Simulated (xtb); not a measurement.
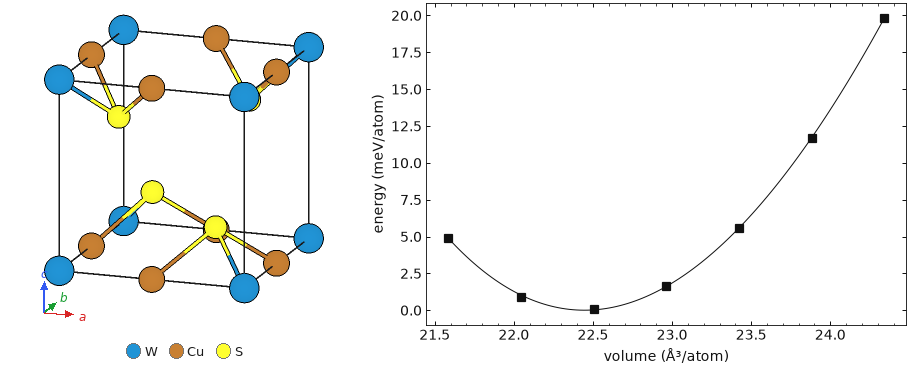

Energy against volume for Cu₂WS₄, space group P-42m (No. 111). The conventional cell is drawn beside the plot.

A third-order Birch–Murnaghan fit gives V0 = 22.45 Å³/atom, B0 = 44.8 GPa and B′ = 3.5. The energy is 4.93 meV/atom at volume 21.59 Å³/atom and 19.84 meV/atom at 24.34 Å³/atom; the lowest computed point is at volume 22.50 Å³/atom (0.12 meV/atom), in a single well.

How it was computed, with xtb 6.7.1: interatomic potential or force field; energies at scaled volumes of the given cell, shape and fractions fixed, counted from the fit's minimum, third-order Birch-Murnaghan fit.

- method: GFN-FF
- potentials: GFN FF

Cell as given: a = 5.414 Å, b = 5.414 Å, c = 5.484 Å, α = 90.00°, β = 90.00°, γ = 90.00°; 7 atoms.

Note: periodic GFN-FF energy per atom depends on the supercell; shape and atomic fractions are frozen while scaling, which makes layered, chain and framework solids too stiff.

Input of the run:
```
Cu2WS4
1.0
    5.4140086600      0.0000000000      0.0000000000
    0.0000000000      5.4140086600      0.0000000000
    0.0000000000      0.0000000000      5.4839285900
W Cu S
1 2 4
Direct
    0.0000000000      0.0000000000      0.0000000000
    0.5000000000      0.0000000000      0.0000000000
    0.0000000000      0.5000000000      0.0000000000
    0.7618470600      0.2381529400      0.2351903800
    0.2381529400      0.2381529400      0.7648096200
    0.7618470600      0.7618470600      0.7648096200
    0.2381529400      0.7618470600      0.2351903800
```

Command:
```bash
xtb POSCAR --gfnff --grad
# again on the cell scaled to each volume, in the same folder, so with the first run's topology
```

The xtb run behind this took 0.47 s (wall time) on one thread of Arm Neoverse N1. The host was shared, so the time is rough.
